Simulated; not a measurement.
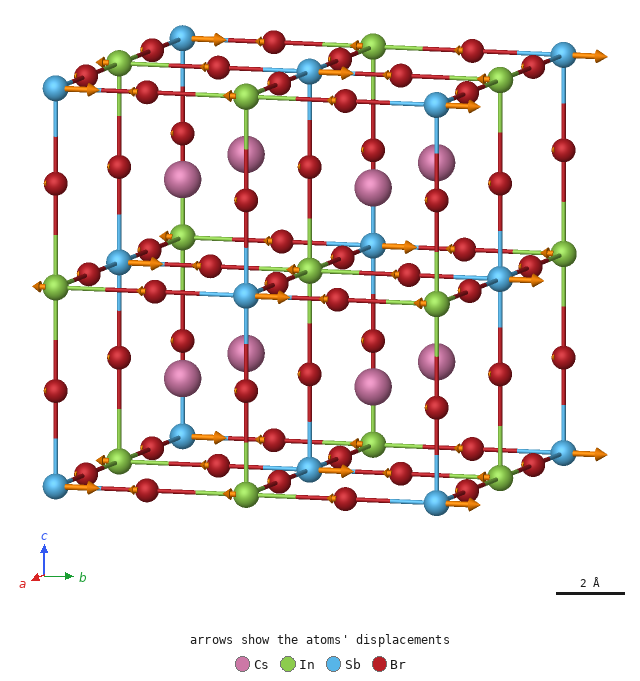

One vibrational mode of crystalline Cs₂InSbBr₆ at the zone centre. The orange arrows give the relative displacements of the atoms. A ball-and-stick model of the conventional cell (4 times the calculation's cell), seen slightly off an axis. Lengths and directions refer to the drawn axes. Only the shorter bonds are drawn.

Theory: DFT PBE, scalar-relativistic, plane waves, PAW.

Input
```yaml
crystal:
  lattice:
    - [0.0, 5.9174021746, 5.9174021746]
    - [5.9174021746, 0.0, 5.9174021746]
    - [5.9174021746, 5.9174021746, 0.0]
  atoms:
    - { symbol: Cs, position: [0.75, 0.75, 0.75] }
    - { symbol: Cs, position: [0.25, 0.25, 0.25] }
    - { symbol: In, position: [0.5, 0.5, 0.5] }
    - { symbol: Sb, position: [0.0, 0.0, 0.0] }
    - { symbol: Br, position: [0.7604430427, 0.2395569573, 0.2395569573] }
    - { symbol: Br, position: [0.2395569573, 0.2395569573, 0.7604430427] }
    - { symbol: Br, position: [0.2395569573, 0.7604430427, 0.7604430427] }
    - { symbol: Br, position: [0.2395569573, 0.7604430427, 0.2395569573] }
    - { symbol: Br, position: [0.7604430427, 0.2395569573, 0.7604430427] }
    - { symbol: Br, position: [0.7604430427, 0.7604430427, 0.2395569573] }
basis:
  ecutwfc: 420
kpoints:
  mp_grid: { grid: [6, 6, 6] }
hamiltonian:
  xc: pbe
scf:
  occupations: { method: gaussian, width: 0.05 }
output:
  eigenvalues: true
phonons:
  method: fd
  supercell: [1, 1, 1]
  amplitude: 0.02
  eigenvectors: true
  dielectric: false
```

Command:
```bash
dft run input.yaml --threads 2 --pin off --max-ram 5120MiB --backend cpu --events-out ev --progress --plain --runs-dir out
```

Frequencies are those without the non-analytic (LO–TO) term.

Describe the mode and give its frequency.

Answer. This is the T₁u mode (triply degenerate; one member of the set is drawn) at 125 cm⁻¹, optical level 9 of 10, counted from below (1 lower level is imaginary, so the structure is unstable), infrared-active by symmetry. The Cs atoms hardly move; it stretches short Br–Sb bonds (2.84 Å); the kinetic energy is shared as Sb 78 %, In 12 %, Br 10 %.

Timing: the PBE phonon run behind this took 3.2 min of wall time on 2 threads of Arm Neoverse V2, with a peak memory of 1.5 GiB. The host was shared, and the program was a development build.
